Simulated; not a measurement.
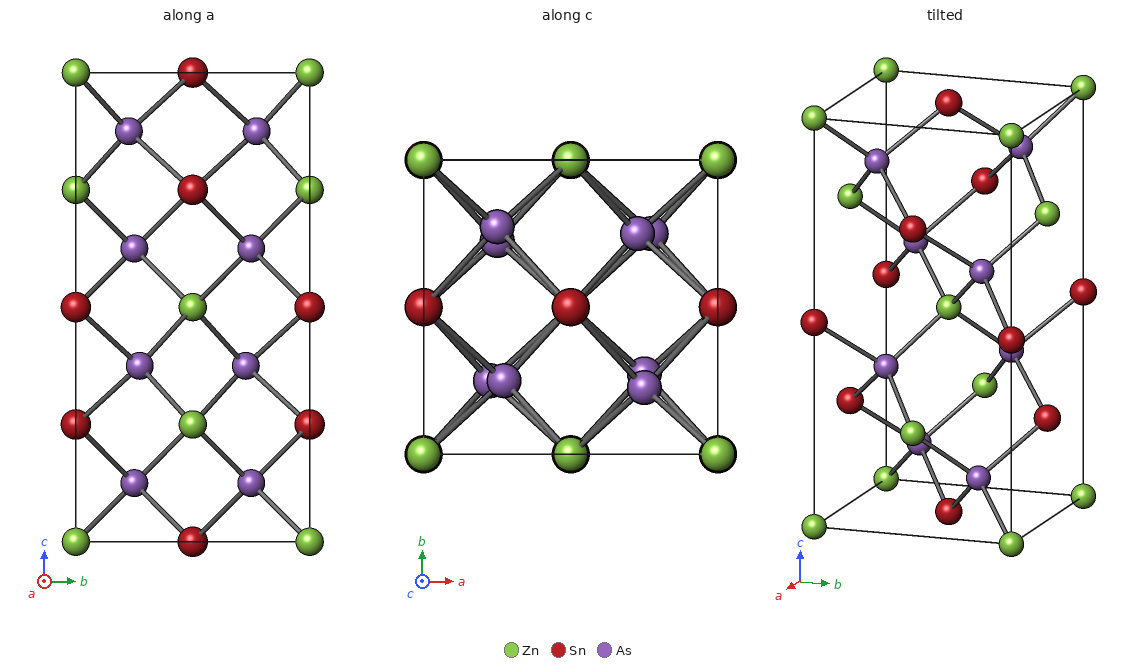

A ball-and-stick rendering, viewed along the a axis, along the c axis and slightly off an axis. Thin lines show the conventional unit cell, with boundary atoms drawn in all their periodic places.

The cell measures a = 5.86 Å, b = 5.86 Å, c = 11.77 Å, α = 90.00°, β = 90.00°, γ = 90.00°.

> Count the atoms and give the formula.

ZnSnAs₂. The cell holds 4 Zn, 4 Sn, 8 As, counting shared atoms by their share.

> Identify the structure type.

Chalcopyrite.

> Which atoms are bonded to As?

Two Zn and two Sn in a distorted tetrahedral arrangement (about 2.5 Å to Zn, 2.6 Å to Sn).

Starting structure: a structure as deposited in the Crystallography Open Database. Earlier steps of the study may have refined or changed the cell and positions. A calculation with the program used it as input.

Timing: the HSE06 single point behind this (8 atoms in its input) took 2.8 min (wall time) on one NVIDIA H100 GPU, with 2 threads of AMD EPYC 7R13 (Zen 3). The host was shared with other jobs. The program was a development build.
